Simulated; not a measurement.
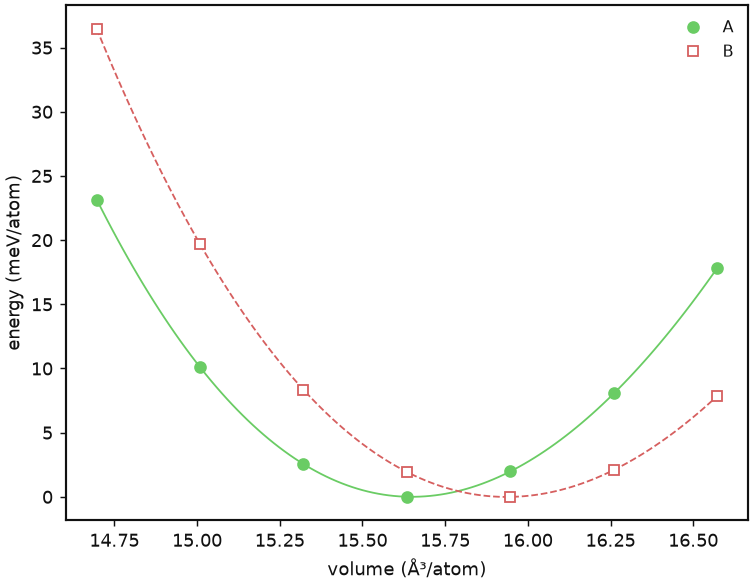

The figure compares two calculations of the energy against volume, each curve from its own zero. The first is for TiAl₃, space group I4/mmm (No. 139).

The cell holds 4 atoms.

How it was computed, with an electronic-structure code: plane-wave DFT, no spin polarisation; energies at scaled volumes of the given cell, shape and fractions fixed, counted from the fit's minimum, third-order Birch-Murnaghan fit. Level: r2SCAN.

k mesh 10×10×10; occupations Fermi–Dirac; smearing width 0.05 eV; potentials built-in PAW; wave cutoff 500 eV; density cutoff 2000 eV.

In the second, the level changes from r2SCAN to PBE. The second calculation uses wave cutoff 420.0 eV.

> Which of A and B is the second calculation, and what did the change do?

B. The equilibrium volume rises from 15.65 to 15.94 Å³/atom (+1.9 %) and the bulk modulus falls from 115 to 106 GPa (−7.8 %).

For both, limits of the calculation: the atomic fractions, and in a volume scan the shape, are frozen while scaling, which makes layered, chain and framework solids too stiff.

V0 and the bulk modulus come from third-order Birch–Murnaghan fits.

Wall times with 4 atoms in the input: PBE single point (7 runs), 2.6 to 3.4 s each; r2SCAN single point (7 runs), 7.4 to 9.8 s each; PBE equation of state, 22 s; r2SCAN equation of state, 58 s. They ran on 2 threads of Arm Neoverse V2. The times give a sense of scale, and aren't a controlled comparison. The hosts were shared, and the program was a development build.
